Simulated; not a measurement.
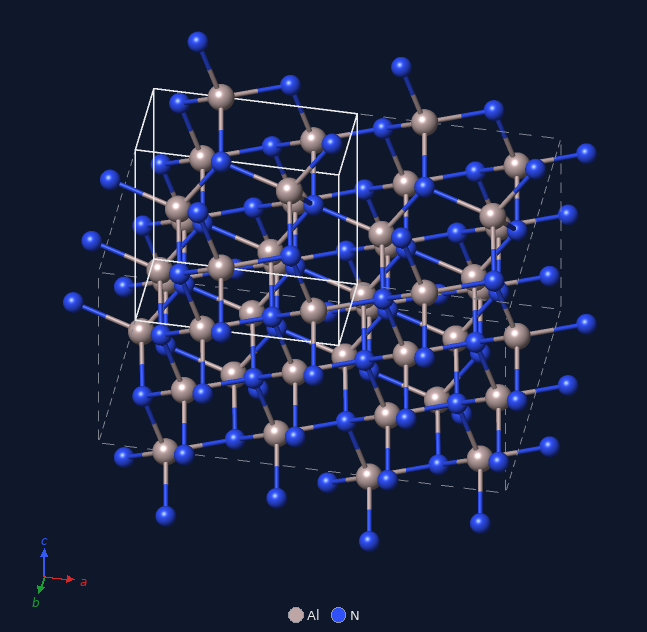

Drawn in the ball-and-stick manner and seen from a general direction. The drawing covers 2×3×1 cells, and the solid lines enclose one conventional unit cell. A few atoms beyond the faces are included.

Caption:

The material is AlN. The atoms follow space group Cm (No. 8); the Bravais lattice is base-centred monoclinic. Cell content 4 Al, 4 N; Z = 4. Around each Al lie four N in a tetrahedral arrangement. The coordination shell of N holds four Al in a tetrahedral arrangement. The bonds build a three-dimensional framework.

Starting structure: a structure as deposited in the Crystallography Open Database. The cell was then strained or its atoms displaced on purpose. The program was used for an electronic-structure calculation on it.

At this level of theory the cell isn't at rest (stretched, at -8 GPa), so its distances can differ from those at equilibrium, the more so the softer the solid.

Cost: the PBE single point behind this (4 atoms in its input) took 2.5 s on 4 threads of AMD EPYC 9R45 (Zen 5), with a peak memory of 0.53 GiB. The host was shared with other jobs. The program was a development build.
